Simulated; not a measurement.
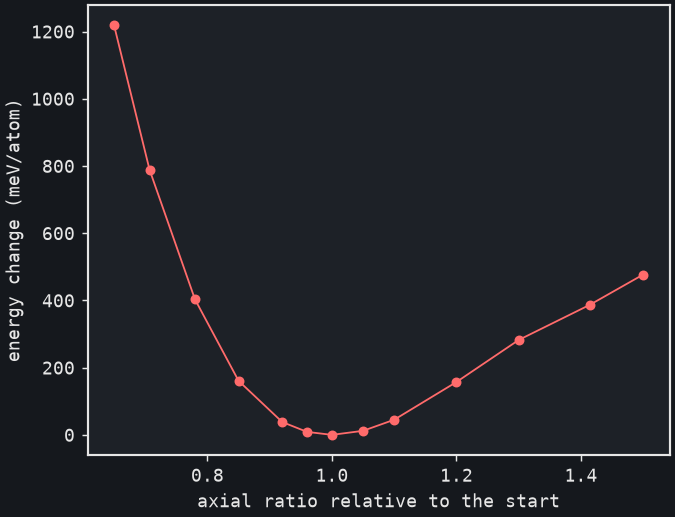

How it was computed, with an electronic-structure code: deformation of a crystal at fixed volume, lengths along the axis scaled against those across it, fractional coordinates fixed, by plane-wave density functional theory with PAW datasets, free energies less that of the undisturbed cell; scalar-relativistic. Level: r2SCAN, no spin polarisation.

```csv
setting,value
wave cutoff,500 eV
k mesh,18×18×18
occupations,Gaussian
smearing width,0.15 eV
k shift,"(0, 0, 0) (mesh steps)"
start,as given
path,tetragonal
axis direction,"(0, 0, 1) (Cartesian unit vector)"
```

The given structure:
```yaml
crystal:
  lattice:
    - [2.99160, 0.00000, 0.00000]
    - [0.00000, 2.99160, 0.00000]
    - [0.00000, 0.00000, 2.99160]
  atoms:
    - { symbol: Al, position: [0.00000, 0.00000, 0.00000] }
    - { symbol: Ru, position: [0.50000, 0.50000, 0.50000] }
```

Figure. Energy change against relative axial ratio for AlRu, space group Pm-3m (No. 221).

The energy change is 1218 meV/atom at relative axial ratio 0.650 and 477 meV/atom at 1.500; the lowest computed point is at relative axial ratio 1.000 (0 meV/atom), and no other minimum shows.

Keep in mind: reference crystal is not relaxed.

Timing: 13 of the runs behind this (r2SCAN single point; inputs of 2 atoms) needed 4.3 to 13 s of wall time each (median 11 s), on one thread of Intel Xeon 6975P-C (Granite Rapids). Launch command: `dft run input.yaml --threads 1 --pin off --max-ram 2560MiB --backend cpu --events-out ev --progress --plain --runs-dir out`. The hosts were shared, and the program was a development build.
